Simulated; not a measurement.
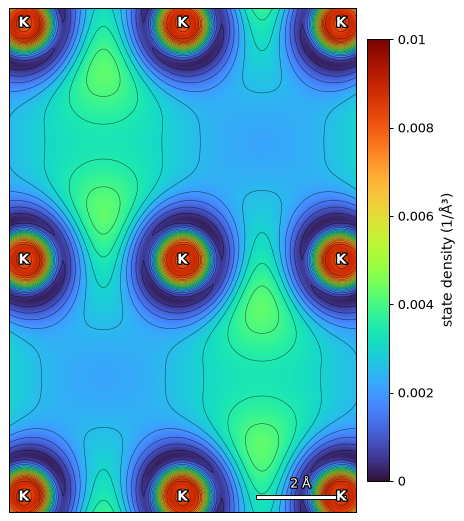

Figure. K. Density of the Kohn–Sham states from −1.2 to 0.0 eV about the Fermi level (the filled states just under the Fermi level), scaled to one electron a cell: a map on the (001) plane of the conventional cell.

Space group Cmmm. This isn't the usual form at ambient conditions.

Method: DFT r2SCAN, scalar-relativistic, plane waves, PAW.

In a PAW calculation such maps are meaningful between the atoms, not at the nuclei.

```
K
1.0
     7.40200    0.00000    0.00000
     0.00000   11.04800    0.00000
     0.00000    0.00000    8.36700
K
10
Direct
  0.25000 0.75000 0.25000
  0.75000 0.25000 0.25000
  0.25000 0.25000 0.75000
  0.75000 0.75000 0.75000
  0.25000 0.25000 0.25000
  0.75000 0.75000 0.25000
  0.25000 0.75000 0.75000
  0.75000 0.25000 0.75000
  0.00000 0.00000 0.00000
  0.50000 0.50000 0.00000
```

**Which atoms and orbitals make up these states?**

Projected on a minimal set of atomic orbitals (Löwdin), they are K 4s (over 95 %).

The run took 46 s on 2 threads of Arm Neoverse N1, on a shared host, peak memory 1.3 GiB.
